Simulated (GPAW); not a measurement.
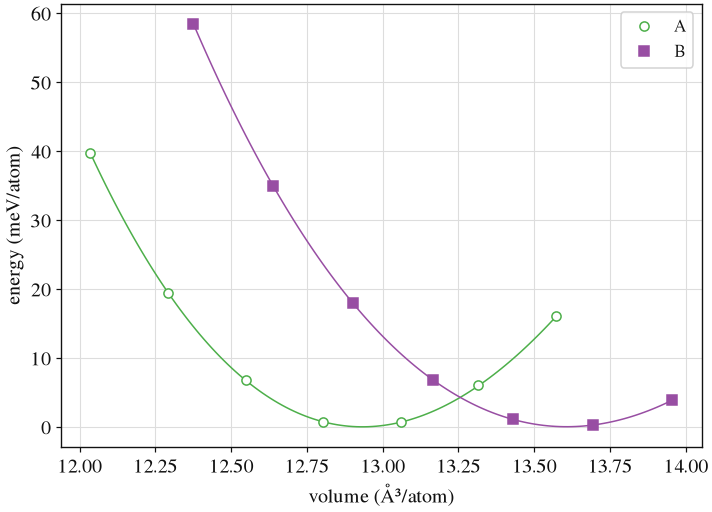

The figure compares two calculations of the energy against volume, each curve from its own zero. The first is for Si₂Ni, space group Fm-3m (No. 225).

The cell holds 3 atoms.

Computed with GPAW 26.7.0: PAW DFT in plane waves, on a grid or in atomic orbitals, collinear spins; energies at scaled volumes of the given cell, shape and fractions fixed, counted from the fit's minimum, third-order Birch-Murnaghan fit. Level: PBE, collinear spin.

k mesh 9×9×9; occupations Fermi–Dirac; smearing width 0.05 eV; potentials GPAW PAW data sets (gpaw data 1.2.1); wave cutoff 600 eV; program settings basis pw.

In the second, Ni is replaced by Co on all its sites, which gives CoSi₂ in the same structure.

> Which of A and B is the second calculation, and what did the change do?

A. The equilibrium volume falls from 13.61 to 12.93 Å³/atom (−5.0 %) and the bulk modulus rises from 144 to 178 GPa (+24 %).

V0 and the bulk modulus come from third-order Birch–Murnaghan fits.

Of two timed runs behind this (PBE equation of state; inputs of 3 atoms), the shorter needed 2.1 min of wall time and the longer 8 min, on one thread of AMD EPYC 9R45 (Zen 5) or Arm Neoverse V1. The hosts were shared with other jobs.
